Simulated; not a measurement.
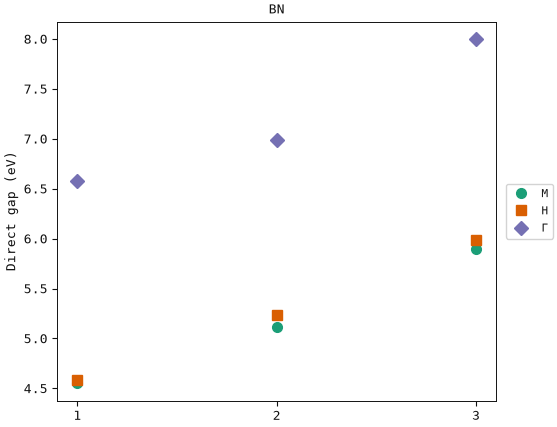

Direct gap at each named k point, by several methods on one cell of BN, space group Cmcm, 4 atoms in the primitive cell, relaxed with r2SCAN+rVV10, then under +1.88 % uniaxial y strain; a = 2.50 Å, b = 2.54 Å, c = 6.52 Å, α = 90.00°, β = 90.00°, γ = 119.54°. All runs are without spin-orbit coupling and carry no moments. Points keep the names that they have in the unstrained cell. The names follow the standardised cell of this lattice; in reduced coordinates of the cell that was run, M is (0.5, 0, 0) and H is (0.333, 0.333, 0.5). The smallest gap is indirect or lies off these points.

**Which column is which method? They are PBE, HSE06 and r2SCAN.**

1 is PBE; 2 is r2SCAN; 3 is HSE06.

| method | program | M (eV) | H (eV) | Γ (eV) |
| --- | --- | --- | --- | --- |
| PBE | unnamed code | 4.55 | 4.58 | 6.58 |
| r2SCAN | unnamed code | 5.11 | 5.23 | 6.99 |
| HSE06 | unnamed code | 5.90 | 5.99 | 8.00 |

**Does HSE06 open these direct gaps by one amount over PBE?**

The shifts are +1.35 eV at M, +1.41 eV at H and +1.42 eV at Γ, and at points that aren't plotted +1.64 eV (A), +1.43 eV (K) and +1.40 eV (L): over the named points that both runs hold, a spread of 0.29 eV on a mean of 1.44 eV, so one shift describes them only roughly.

Settings. PBE: built-in PAW set, 12×12×4 k mesh, 420 eV cutoff, Fermi-Dirac smearing of 0.02 eV. r2SCAN: built-in PAW set, 12×12×4 k mesh, 500 eV cutoff, fixed occupations. HSE06: built-in PAW set, 9×9×4 k mesh, 420 eV cutoff, fixed occupations.

The usual form of BN is layered hexagonal. LDA, GGA and most meta-GGA functionals understate gaps. r2SCAN and HSE06: the PAW data sets were made with another functional. Over all k points computed the smallest gap is 4.10 eV in PBE, 4.65 eV in r2SCAN and 5.40 eV in HSE06, and a mesh with an odd division can miss a smaller one. The names follow the standardised cell of this lattice; in reduced coordinates of the cell that was run, A is (0, 0, 0.5), K is (0.333, 0.333, 0) and L is (0.5, 0, 0.5).

Wall times with 4 atoms in the input: PBE single point, 2.2 s; r2SCAN single point, 4.7 s; HSE06 single point, 88 s. They ran on 4 threads of Arm Neoverse N1. Launch command: `dft run input.yaml --threads 4 --pin off --max-ram 3686MiB --backend cpu --events-out ev --progress --plain --runs-dir out`. This isn't a like-for-like benchmark. The hosts were shared, so the times are rough. The program was a development build.
